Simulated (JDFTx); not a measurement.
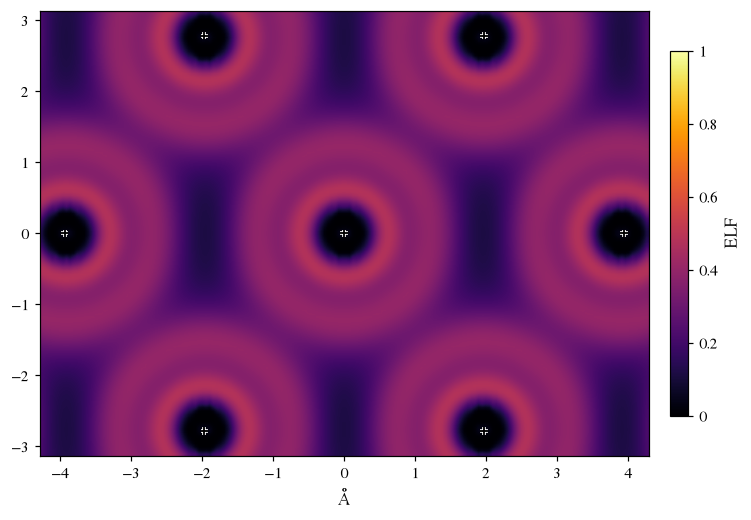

The ELF on a plane through atoms (crosses mark nuclei in the plane).

Computed with Kohn-Sham DFT of a periodic cell, LDA, PseudoDojo-SR-LDA-0.4.1-standard in JDFTx 1.7.0 (patched build).

Candidates:
A. Bi, a = 3.94 Å, b = 3.94 Å, c = 3.94 Å, α = 90.00°, β = 90.00°, γ = 90.00°. Space group Im-3m; a cell that goes back to a database of computed crystals (as listed there, or changed since), not necessarily the ambient phase; computed pressure about −2 GPa in this cell.
B. GaAs, a = 5.73 Å, b = 5.73 Å, c = 5.73 Å, α = 90.00°, β = 90.00°, γ = 90.00°. Space group F-43m; computed pressure about −4 GPa in this cell.

Which system is this?

Candidate A: Bi on the (101) plane of the conventional cell, which holds Bi. Bi–Bi (3.41 Å): the ELF is about 0.30 at the midpoint.

Time and hardware: of two timed runs behind this (LDA equation of state), the shorter took 23 s of wall time and the longer 2.4 min, on one thread of Arm Neoverse V1 or Arm Neoverse V2. The hosts were shared, so the times are rough.
